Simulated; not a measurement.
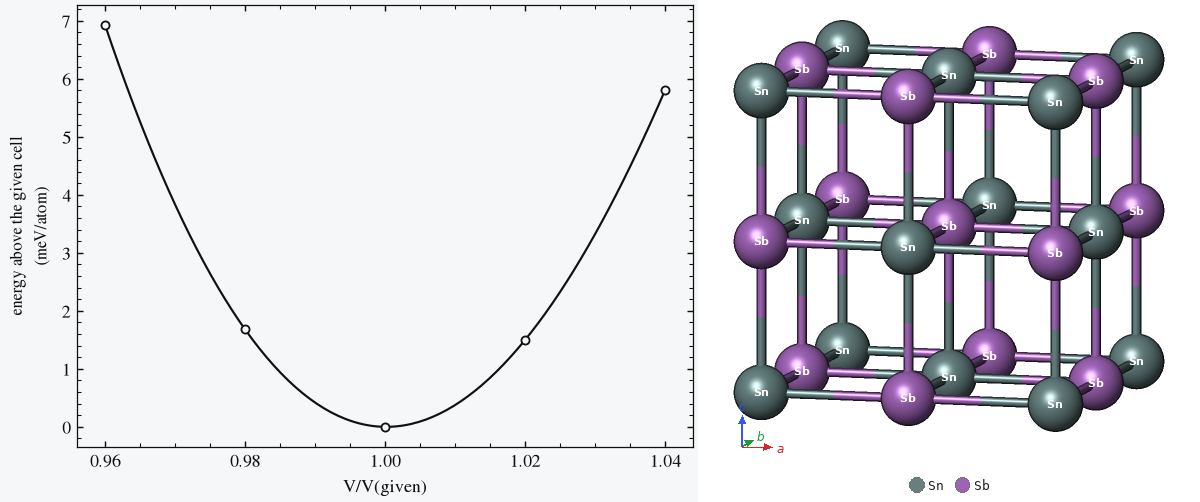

The figure shows the energy above the given cell against V/V(given) for SnSb, space group Fm-3m (No. 225). The conventional cell is drawn beside the plot.

Structure:
```cif
data_structure
_symmetry_space_group_name_H-M 'P 1'
_symmetry_Int_Tables_number 1
_cell_length_a 4.5002
_cell_length_b 4.5002
_cell_length_c 4.5002
_cell_angle_alpha 59.985
_cell_angle_beta 59.985
_cell_angle_gamma 59.985
_cell_volume 64.42
loop_
_atom_site_label
_atom_site_type_symbol
_atom_site_fract_x
_atom_site_fract_y
_atom_site_fract_z
_atom_site_occupancy
Sn1 Sn 0.00000 0.00000 0.00000 1
Sb1 Sb 0.50000 0.50000 0.50000 1
```

Calculation: plane-wave density functional theory, PAW datasets, Gaussian smearing 0.05 eV: equation of state, the given zero-pressure cell scaled in volume with shape and atoms relaxed. Level: BLYP, no spin polarisation. The state reached is without moments.

- exact exchange fraction: 0
- fraction rule: fixed
- exchange screening: 0 1/Å
- wave cutoff: 420 eV
- k mesh: 6×6×6

V(given) is 32.21 Å³/atom.

From this curve and the settings, what does the calculation give for the pressure at the same points?

The pressure falls from 1.77 GPa at V/V(given) 0.96 to −1.40 GPa at 1.04, and changes sign near 1.00.

```
V/V(given)  pressure (GPa)
      0.96            1.77
      0.98            0.83
      1.00            0.00
      1.02           -0.74
      1.04           -1.40
```

Caveats: no spin-orbit coupling, which matters for these elements.

Run times: 5 of the runs behind this (BLYP fixed-volume relaxation; inputs of 2 atoms) took 1.5 to 2.3 s of wall time each (median 1.7 s), on 4 threads of Arm Neoverse V2. Launch command: `dft run input.yaml --threads 4 --pin off --max-ram 8192MiB --backend cpu --events-out ev --progress --plain --runs-dir out`. The hosts were shared with other jobs. The program was a development build.
